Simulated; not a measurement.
**Ge5H3: geometry relaxation (part 1 of 4)**

Ge5H3 (slab, 8 atoms in the cell), computed with DFT r2SCAN, scalar-relativistic, plane waves, PAW, spin-polarised.

The structure derives from an entry of the Crystallography Open Database. The input holds or restrains some coordinates. Figures and captions count atoms from 1; the log counts them from 0 in places.

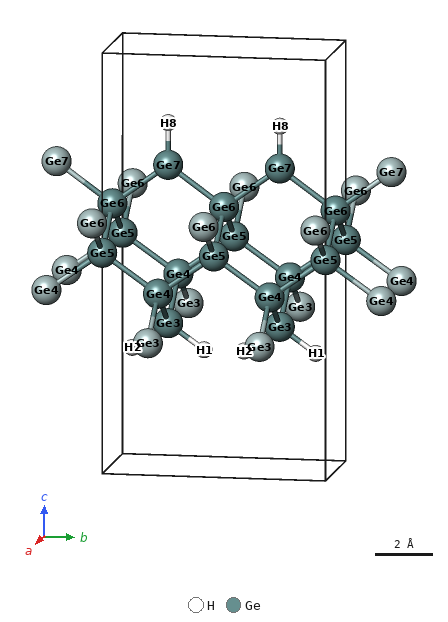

**Figure 1.** The input geometry (ball-and-stick view of the 1 × 2 repeat of the cell, with the vacuum cut short, seen slightly off an axis; neighbours outside the cell are drawn fainter; atoms are numbered from 1 in the order of the input). An atom can appear more than once, as a periodic image.

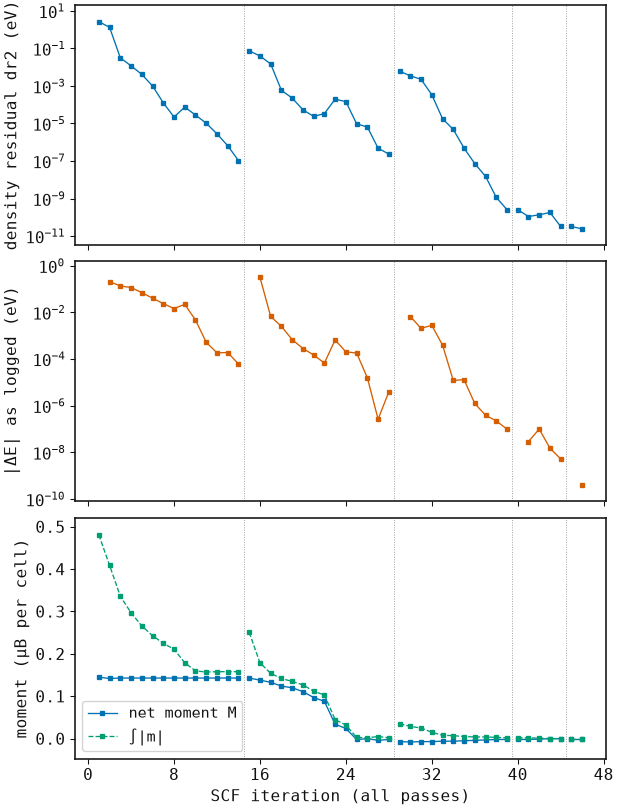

**Figure 2.** Convergence of the self-consistent field: density residual dr2, size of the energy change and magnetic moment against the SCF iteration. Dotted lines part the SCF passes that the log prints in full. The net moment goes from 0.1 to 0.0 μB per cell, and ∫|m| falls to zero.

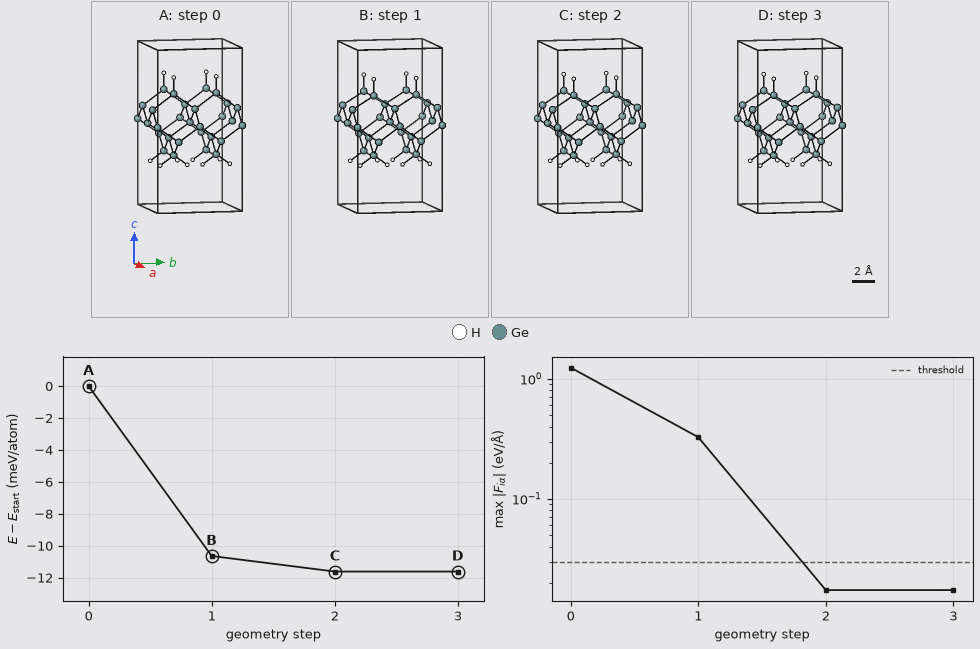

**Figure 3.** Frames of the restrained relaxation (ball-and-stick view of the 2 × 2 repeat of the cell, with the vacuum cut short, seen slightly off an axis) above the curves, on which the letters mark them (the first geometry is step 0 here and step 1 in the log).

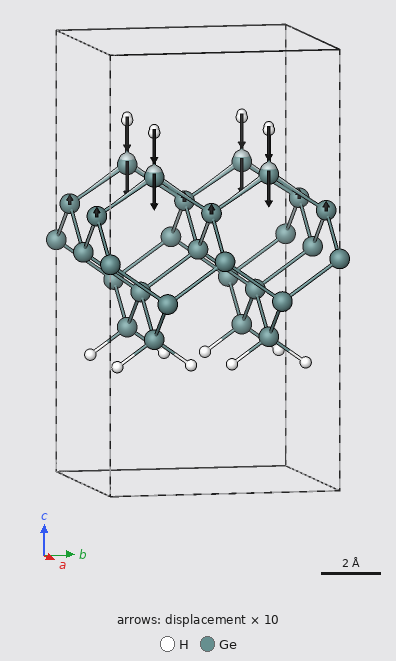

**Figure 4.** Start (faint) and end (solid) with the displacements as black arrows, magnified 10 times (ball-and-stick view of the 2 × 2 repeat of the cell, with the vacuum cut short, seen slightly off an axis). Ge7 moves most: 0.13 Å. By element the largest moves are Ge 0.13 Å, H 0.12 Å. The cell stays as it was. Among the contacts that change: Ge6–Ge7 2.474 → 2.382 Å, Ge5–Ge6 2.458 → 2.476 Å, Ge7–H8 1.520 → 1.526 Å. Among the angles that change: Ge6–Ge7–Ge6 108.4° → 114.8°, Ge6–Ge7–H8 125.8° → 122.6°. The energy falls by 11.6 meV per atom in 3 geometry steps. Largest force component left free by the constraints: 1.2 eV/Å at the start, 0.017 eV/Å at the end. (Atoms are counted from 1 in the order of the input.)

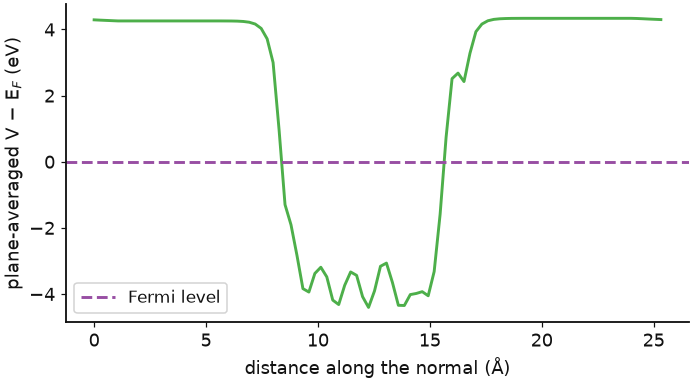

**Figure 5.** Plane average of the electrostatic potential energy of an electron across the cell, from the Fermi level. The vacuum level lies 4.34 eV above the Fermi level on the upper side and 4.26 eV on the lower.

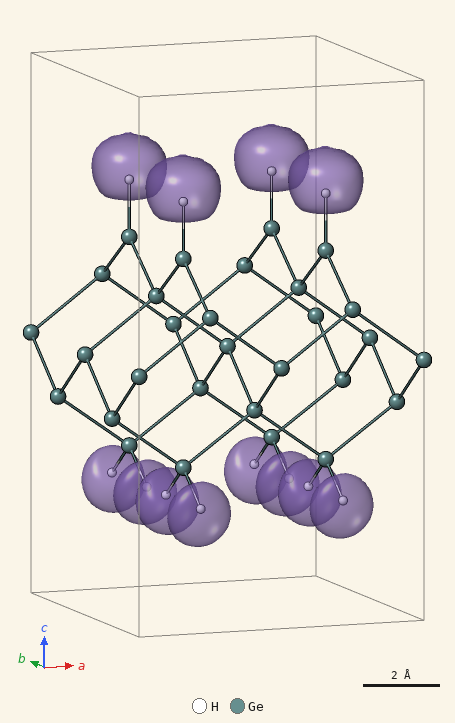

**Figure 6.** Isosurface of the electron localisation function at 0.85 (purple), seen slightly off an axis. Only the valence region is drawn (cores and ρ < 0.01 e/Å³ removed). Sticks mark near contacts. Along the contacts the grid gives the following. Ge–H (1.53 Å): the ELF climbs to about 1 towards the hydrogen, as it does in any bond to H. The plotted fields are those of the smooth pseudo-waves, so they aren't physical inside the PAW spheres.

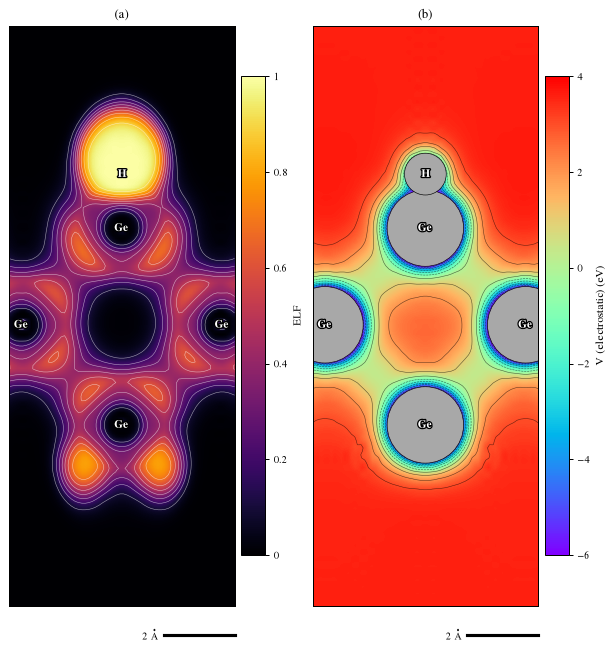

**Figure 7.** (a) ELF; (b) electrostatic potential energy of an electron on the (11̄0) plane of the calculation cell, a cut from vacuum to vacuum. Grey discs, where drawn, cover atomic cores. Atoms in the plane: Ge and H. Ge–H (1.53 Å): the ELF climbs to about 1 towards the hydrogen.

The input and output of the run follow.

Input file:
```yaml
crystal:
  lattice:
    - [4.0128368559, 0.0, 0.0]
    - [0.0, 4.0128368559, 0.0]
    - [0.0, 0.0, 25.5873003052]
  atoms:
    - { symbol: H, position: [0.5, 0.8214857833, 0.3321960464] }
    - { symbol: H, position: [0.5, 0.1785142167, 0.3321960464] }
    - { symbol: Ge, position: [0.5, 0.5, 0.36785014] }
    - { symbol: Ge, position: [0.0, 0.5, 0.4232976495] }
    - { symbol: Ge, position: [0.0, 0.0, 0.4782581781] }
    - { symbol: Ge, position: [0.5, 0.0, 0.5337358454] }
    - { symbol: Ge, position: [0.5, 0.5, 0.5903144053] }
    - { symbol: H, position: [0.5, 0.5, 0.6497188747], spin: 1.0 }
basis:
  ecutwfc: 500
kpoints:
  mp_grid: { grid: [7, 7, 1] }
hamiltonian:
  xc: r2scan
scf:
  occupations: { method: gaussian, width: 0.05 }
output:
  forces: true
  eigenvalues: true
  populations: true
  write_density: true
  write_potential: true
  elf: true
  volumetric_format: npy
magnetization:
  spin_polarized: true
relax:
  adjacent_minimum: "off"
  f_tol: 0.03
  max_steps: 70
  constraints: [{ sites: [0, 1, 2, 3] }]
efield:
  axis: 3
  dipole_correction: true
```

Launch command:
```bash
dft run input.yaml --threads 2 --pin off --max-ram 5120MiB --backend cpu --events-out ev --progress --plain --runs-dir out
```

Output:
```
Engine: dft, x86_64-unknown-linux-gnu
Pseudopotentials: kind: paw
Pseudopotential: H, paw, valence charge 1, recommended cutoff 500 eV (meta_gga), H.paw
Pseudopotential: Ge, paw, valence charge 14, recommended cutoff 500 eV (meta_gga), Ge.paw
Functional definition: r2SCAN
  parameter k0 = 0.174
  parameter k1 = 0.065
  parameter a1 = 4.9479
  exchange = r2scan_x(k0 = k0, k1 = k1, a1 = a1)
  correlation = r2scan_c
Crystal: 8 atoms, lattice volume = 412.029 Å³
Basis set: ecut = 500 eV, 10525 PW (Γ), exchange–correlation on 120×120×768 points (64 copies of the dense FFT grid, shifted against one another)
Bands: 45, of which v1, the nominal top of the filled ones, is band 37 counted from 1 (36 counted from 0)
Symmetry: 4 space group operations
k-points: 16 of 49
Non-local potential: H, projectors of the file, l = 0: 2, l = 1: 1
Non-local potential: Ge, projectors of the file, l = 0: 2, l = 1: 2, l = 2: 3, l = 3: 1
PAW form: soft (Blöchl's): semilocal exchange-correlation on the pseudo side does not see the compensation charge
PAW frozen core: Ge, regenerated for the run's functional (the file was generated under x = pbe(κ = 0.804, μ = 0.2195149727645171), c = pbe(β = 0.06672455060314922))
PAW one-centre angular grid: H, 302 points (default); XC on 160 Gauss nodes
PAW one-centre angular grid: Ge, 590 points (default); XC on 160 Gauss nodes
Initial density: superposition of atomic densities (neutral atoms: chi_scale 0, normalization atom)
Starting moments: Σ|m| = 1 μB on 1 of 8 sites
Initial wavefunctions: pseudopotential atomic-orbital guess
Functional: x = r2scan, c = r2scan; τ floored in thin density (d = 2e-4 eV/Å³)
```

Time and hardware: the r2SCAN relaxation behind this (8 atoms in its input) took 4.3 min (wall time) on 2 threads of Intel Xeon Platinum 8488C (Sapphire Rapids), with a peak memory of 1.7 GiB. The host was shared, so the time is rough. The program was a development build.
